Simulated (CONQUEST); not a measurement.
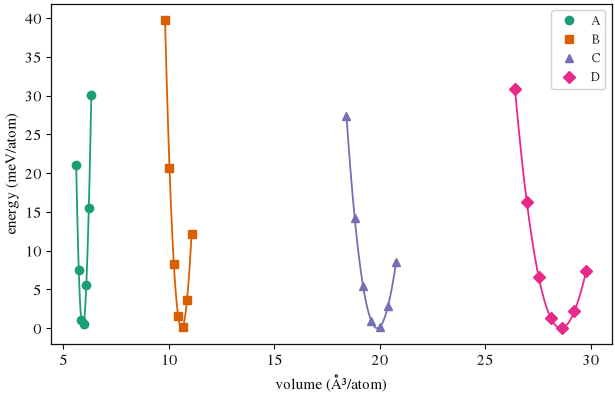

Plotted: energy against volume, with one curve for each compound, for AlN, BN, CdSe and ZnS (all in space group P6_3mc (No. 186)). The labels are replaced by letters.

Computed with CONQUEST 1.3: DFT in numerical atomic orbitals with pseudopotentials, no spin polarisation; energies at scaled volumes of the given cell, shape and fractions fixed, counted from the fit's minimum, third-order Birch-Murnaghan fit. Level: PBEsol.

```tsv
setting	value
occupations	Fermi–Dirac
smearing width	0.05 eV
potentials	PseudoDojo NC PBEsol
```

### Which letter stands for which compound?

A: BN; B: AlN; C: ZnS; D: CdSe.

Keep in mind: the atomic fractions, and in a volume scan the shape, are frozen while scaling, which makes layered, chain and framework solids too stiff.

Cost: 4 timed runs behind this (PBEsol equation of state) took 5.8 to 20 min of wall time each, on one thread of various AMD EPYC and Intel Xeon processors. The hosts were shared with other jobs, which can slow a run.
